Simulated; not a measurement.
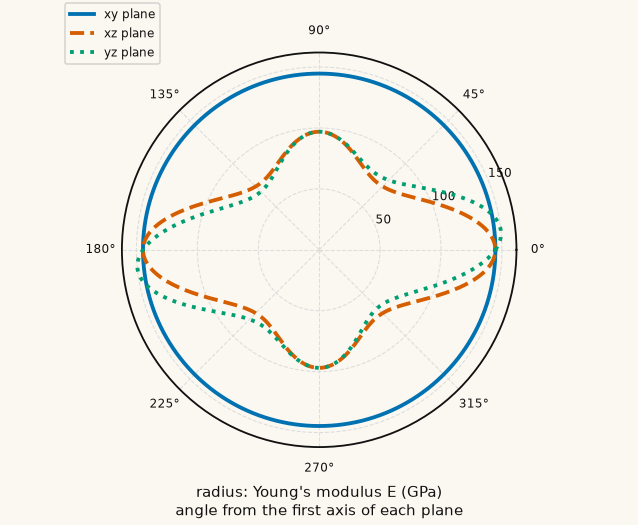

Plotted: Young's modulus as a function of direction in the xy, xz and yz planes for ZrS₂, space group P-3m1 (No. 164).

Structure:
```xyz
3
Lattice="3.5467 0.0000 0.0000 -1.7733 3.0715 0.0000 0.0000 0.0000 5.4397" Properties=species:S:1:pos:R:3 pbc="T T T"
Zr    0.0000    0.0000    0.0000
S     0.0000    2.0477    1.4736
S     1.7733    1.0238    3.9661
```

Method: elastic stress-strain coefficients at zero temperature from small strains of the given cell, Voigt order xx yy zz yz xz xy, Cartesian axes of the cell vectors; plane waves with PAW datasets, Γ-centred k mesh. Level: PBEsol, no spin polarisation.

| setting | value |
| --- | --- |
| wave cutoff | 420 eV |
| k mesh | 12×12×8 |
| occupations | Gaussian |
| smearing width | 0.01 eV |
| ions | relaxed |
| strain amplitude | 0.002 |

This calculation gives: bulk modulus 66.8 GPa, shear modulus 41.0 GPa, least Young's modulus over all directions 67.5 GPa and largest 149.9 GPa.

Now the cell is compressed by 7.4 % in volume, to 18.30 Å³/atom, with its shape relaxed. What happens?

The bulk modulus rises from 66.8 to 96.3 GPa (+44 %), the shear modulus rises from 41.0 to 51.5 GPa (+26 %), the least Young's modulus over all directions rises from 67.5 to 89.5 GPa (+33 %) and the largest rises from 149.9 to 170.3 GPa (+14 %). The shift of the bulk modulus amounts to a pressure derivative K′ = −d ln K/d ln V of 4.78.

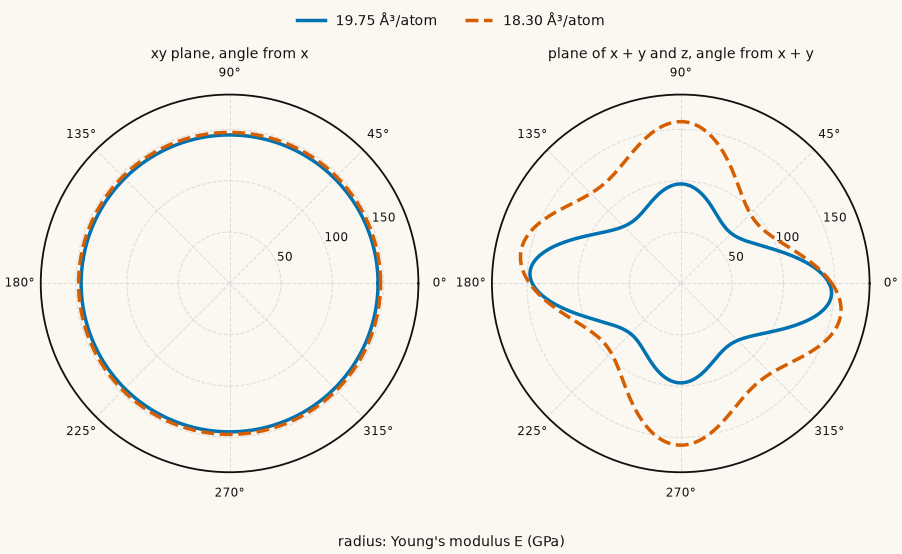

The two results together.

For 19.75 Å³/atom, limits of the calculation: a crossing between the sampled k points may be missed; gap may have closed between mesh points.

For 18.30 Å³/atom, limits of the calculation: metal sensitive to the k mesh; narrow smearing for a metal.

Of two timed runs behind this (PBEsol elastic-constant; inputs of 3 atoms), the shorter took 2 min of wall time and the longer 2.1 min, on one thread of AMD EPYC 9R45 (Zen 5). Launch command: `dft run input.yaml --threads 1 --pin off --max-ram 3072MiB --backend cpu --events-out ev --progress --plain --runs-dir out`. The hosts were shared, so the times are rough. The program was a development build.
